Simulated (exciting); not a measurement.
**Energy of Ta along an even scaling of the cell**

System: Ta (Fm-3m, 1 atom in the cell).
Method: Kohn-Sham DFT of a periodic cell, PBEsol, all-electron LAPW+lo, shipped species files, no spin polarisation (exciting sodium).

The 7 runs differ only in the geometry, by an even scaling of the cell at fixed fractional positions. The structure derives from an entry of the Crystallography Open Database.

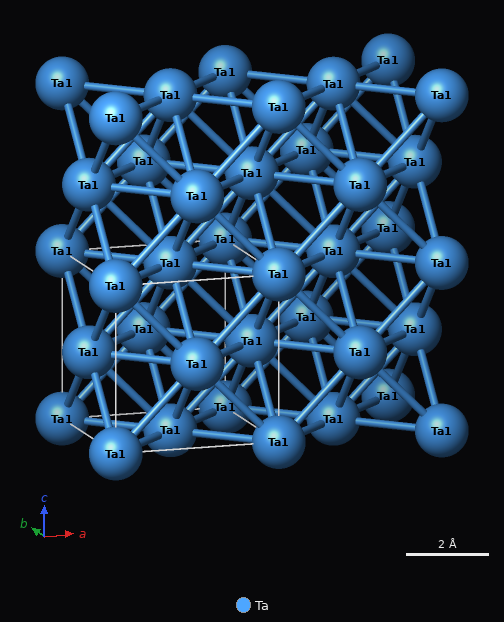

Figure 1. The structure of run 4 (ball-and-stick view of the cell 4 times as large as that of the calculation, set on its symmetry axes, repeated 2 × 1 × 2, seen slightly off an axis; atoms are numbered from 1 in the order of the input).

### Input of run 4
```
<input>
  <title>Ta</title>
  <structure speciespath="./" tshift="false">
    <crystal scale="1">
      <basevect>0.000000000000 3.987322122960 3.987322122960</basevect>
      <basevect>3.987322122960 0.000000000000 3.987322122960</basevect>
      <basevect>3.987322122960 3.987322122960 0.000000000000</basevect>
    </crystal>
    <species speciesfile="Ta.xml" rmt="2.3">
      <atom coord="0.000000000000 0.000000000000 0.000000000000"/>
    </species>
  </structure>
  <groundstate do="fromscratch" ngridk="11 11 11" rgkmax="9" gmaxvr="14" lmaxapw="10" lmaxmat="10" lmaxvr="8" xctype="GGA_PBE_SOL" stype="Fermi Dirac" swidth="0.00183747" nempty="12" ValenceRelativity="iora*" epsengy="1e-05" epspot="1e-05" maxscl="60" tforce="true" outputlevel="normal"/>
</input>
```

Command:
```bash
OMP_NUM_THREADS=1 exciting_smp
```

Run 6 has the same physical settings and fractional positions; its lattice vectors (Å) are:
```
   0.000000    2.137766    2.137766
   2.137766    0.000000    2.137766
   2.137766    2.137766    0.000000
```

### Results, with one run withheld

| run | volume per atom (Å³) | free energy per atom, from the lowest run given (meV) |
| --- | --- | --- |
| 1 | 17.661 | 10.78 |
| 2 | 18.036 | 0.53 |
| 3 | 18.412 | 0.00 |
| 4 | 18.788 | 9.13 |
| 5 | 19.164 | 26.54 |
| 6 | 19.539 | ? |
| 7 | 19.915 | 83.12 |

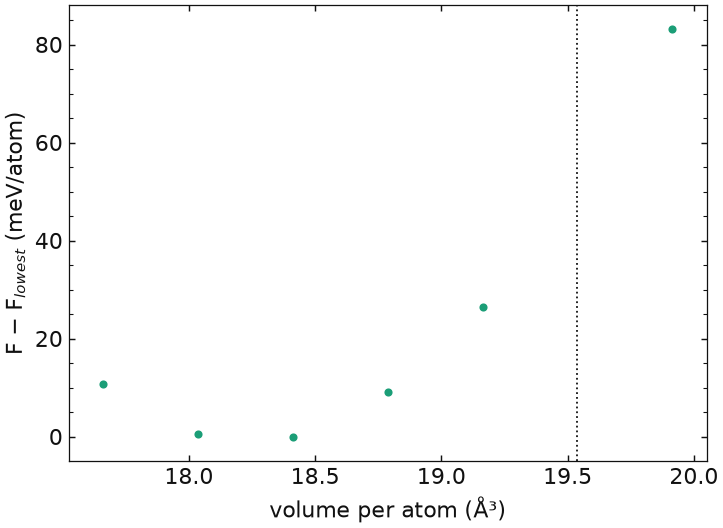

Figure 2. Free energy per atom of the runs given; the dotted line marks run 6.

What should run 6 give?

A cubic polynomial in V^(−2/3) (the Birch–Murnaghan form), fitted to the 6 runs given, misses them by at most 0.14 meV per atom. With x = V^(−2/3) − 0.14225 Å⁻², it reads F = 4.5171 − 5193 x + 1.2339e+06 x² − 6.2652e+05 x³ (meV per atom). At run 6 it gives 51.35 meV per atom, and the run itself gives 51.09. The fit has its minimum at 18.232 Å³ per atom, where V d²F/dV² gives 200 GPa: the bulk modulus at this level, since symmetry fixes the shape and the positions.

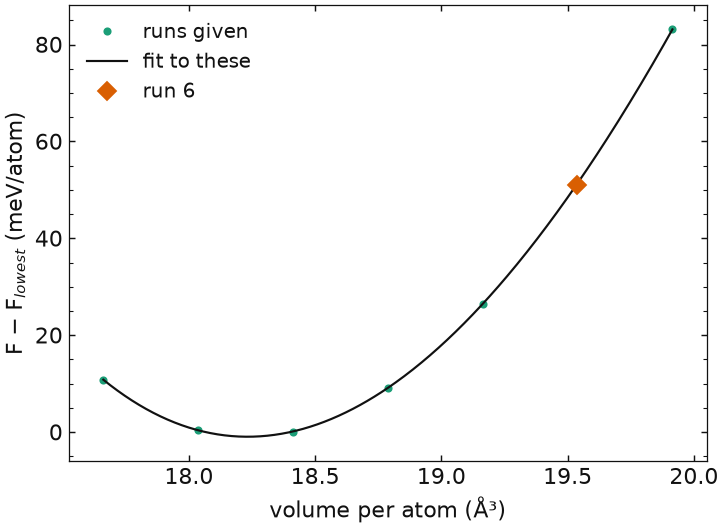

Figure 3. The fit and the withheld run.

### Some lines of the output (run 6)
```
[...]
 DOS at Fermi energy (states/Ha/cell)       :        40.78407128
 Absolute change in total energy   (target) :  0.892705E-04  ( 0.100000E-04)
 Total energy                               :    -15621.46433286
 Fermi energy                               :         0.44127198
 DOS at Fermi energy (states/Ha/cell)       :        40.78404447
 Absolute change in total energy   (target) :  0.353694E-04  ( 0.100000E-04)
 Total energy                               :    -15621.46433581
 DOS at Fermi energy (states/Ha/cell)       :        40.78407214
 Absolute change in total energy   (target) :  0.295372E-05  ( 0.100000E-04)
 Total energy                               :    -15621.46433177
 DOS at Fermi energy (states/Ha/cell)       :        40.78404131
 Absolute change in total energy   (target) :  0.403631E-05  ( 0.100000E-04)
 Total energy                               :    -15621.46433503
 DOS at Fermi energy (states/Ha/cell)       :        40.78407847
```

Notes: Spin–orbit coupling is left out, which matters for Ta.

Wall-clock times: PBEsol equation of state (6 runs), 20 to 25 s each; PBEsol single point, 25 s. They ran on one thread of Intel Xeon Platinum 8488C (Sapphire Rapids). The times give a sense of scale, and aren't a controlled comparison. The hosts were shared, so the times are rough.
